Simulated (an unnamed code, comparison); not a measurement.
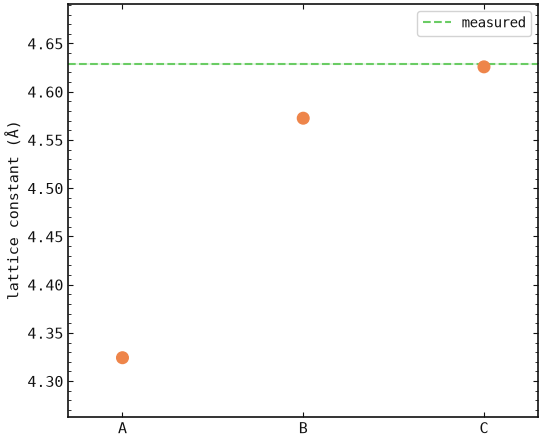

The figure shows the lattice constant a (P-3m1, standard setting, hexagonal axes) by several levels of theory beside the measured value for CaMn₂Bi₂ (trigonal La2O3-type), space group P-3m1 (No. 164). The labels are replaced by letters. In alphabetical order the cases are: LDA; PBE; r2SCAN.

How it was computed, with the unnamed code: density functional and related methods for the ideal system with static nuclei, beside a published experiment.

- measurement temperature: 296 K

The measurement: single-crystal XRD; Bi self-flux grown crystal.

Which letter stands for which level of theory?

Answer. A: LDA (4.324 Å); B: PBE (4.573 Å); C: r2SCAN (4.626 Å).

Caveats: about the measurement and the calculation: same lattice constant of the same phase; measured at 296 K, computed for static nuclei; runs made as convergence tests (coarser mesh, lower cutoff, thinner slab) are left out here.

Notes kept with the whole set of runs made for this paper; some concern runs or levels that aren't shown here:
- the PBE run may lie on a higher electronic state than the lowest, so its differences and fits are less sure
- the r2SCAN run may lie on a higher electronic state than the lowest, so its differences and fits are less sure
- the LDA run may lie on a higher electronic state than the lowest, so its differences and fits are less sure
- the PBE (300 eV and coarse mesh) run may lie on a higher electronic state than the lowest, so its differences and fits are less sure
- Formation energies are given only at levels for which runs of the elements are at hand.
- Runs in an order other than the parallel one start from the cell relaxed with parallel moments.
- Several LDA runs start on purpose from the saved state of the run before and warn of a different spin seed; their moments stay within 0.005 μB of the ground state's.
- Several PBE (300 eV and coarse mesh) runs start on purpose from the saved state of the run before and warn of a different spin seed; their moments stay within 0.005 μB of the ground state's.
- Several PBE runs start on purpose from the saved state of the run before and warn of a different spin seed; their moments stay within 0.005 μB of the ground state's.
- Several r2SCAN runs start on purpose from the saved state of the run before and warn of a different spin seed; their moments stay within 0.005 μB of the ground state's.
- The PBE (300 eV and coarse mesh) energy-volume fit is poor and is not used.
- The PBE without spin polarisation relaxation changes the shape of the cell by up to 25 % along one direction and so leaves the measured structure; properties taken at that cell are left out.
- the start cell is a database cell that was itself relaxed by computation, not a measured one; it is no yardstick for the cells computed here.

Cost: 6 of the runs behind this (unnamed code; inputs of 5 to 10 atoms) took 2.5 to 9.2 min of wall time each (median 5 min), on 1 to 4 threads of various AMD EPYC, Arm Neoverse and Intel Xeon processors. Among them: r2SCAN cell relaxation, 2.5 min on 4 threads; PBE cell relaxation (2 runs), 2.6 to 5.3 min each on 4 threads; LDA cell relaxation, 4.7 min on 4 threads; PBE single point, 9.2 min on 4 threads. Launch command of the longest: `dft run input.yaml --threads 4 --pin off --max-ram 10240MiB --backend cpu --events-out ev --progress --plain --runs-dir out`. The times give a sense of scale, and aren't a controlled comparison. The hosts were shared, so the times are rough. The unnamed code was a development build.
